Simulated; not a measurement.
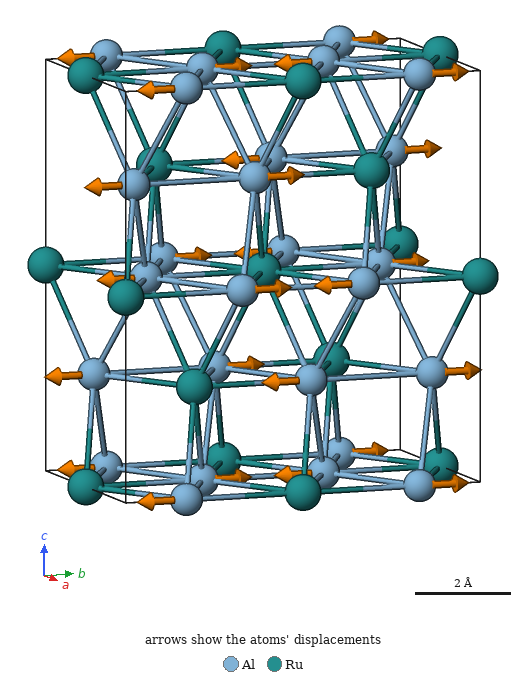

One vibrational mode of a crystal of Al₂Ru at the zone centre. Displacements are drawn as orange arrows; their common scale and sign are arbitrary. The picture is a ball-and-stick view of the conventional cell (4 times the calculation's cell), seen slightly off an axis. Lengths and directions refer to the drawn axes.

These are results of an electronic-structure code, DFT PBE, scalar-relativistic, plane waves, PAW, not measurements.

Input
```yaml
crystal:
  lattice:
    - [0.0, 4.0263972546, 4.4178068427]
    - [2.3687667144, 0.0, 4.4178068427]
    - [2.3687667144, 4.0263972546, 0.0]
  atoms:
    - { symbol: Al, position: [0.0790579252, 0.4209420748, 0.0790579252] }
    - { symbol: Al, position: [0.4209420748, 0.0790579252, 0.4209420748] }
    - { symbol: Al, position: [0.1709420748, 0.8290579252, 0.1709420748] }
    - { symbol: Al, position: [0.8290579252, 0.1709420748, 0.8290579252] }
    - { symbol: Ru, position: [0.75, 0.75, 0.75] }
    - { symbol: Ru, position: [0.5, 0.5, 0.5] }
basis:
  ecutwfc: 420
kpoints:
  mp_grid: { grid: [10, 10, 10] }
hamiltonian:
  xc: pbe
scf:
  occupations: { method: gaussian, width: 0.01 }
output:
  eigenvalues: true
phonons:
  method: dfpt
  eigenvectors: true
```

Command:
```bash
dft run input.yaml --threads 1 --pin off --max-ram 2560MiB --backend cpu --events-out ev --progress --plain --runs-dir out
```

Frequencies are those without the non-analytic (LO–TO) term.

Q: Give the symmetry, activity and frequency of this mode.

A: This is the A_u mode at 341 cm⁻¹, optical level 11 of 15, counted from below, silent by symmetry (neither infrared- nor Raman-active). The Ru atoms stay at rest; all motion is along b; atoms of one kind move against one another, with no net shift of their sublattice.

The PBE phonon run behind this took 11 min (wall time) on one thread of Intel Xeon Platinum 8259CL (Skylake/Cascade Lake), with a peak memory of 2 GiB. The host was shared, so the time is rough. The program was a development build.
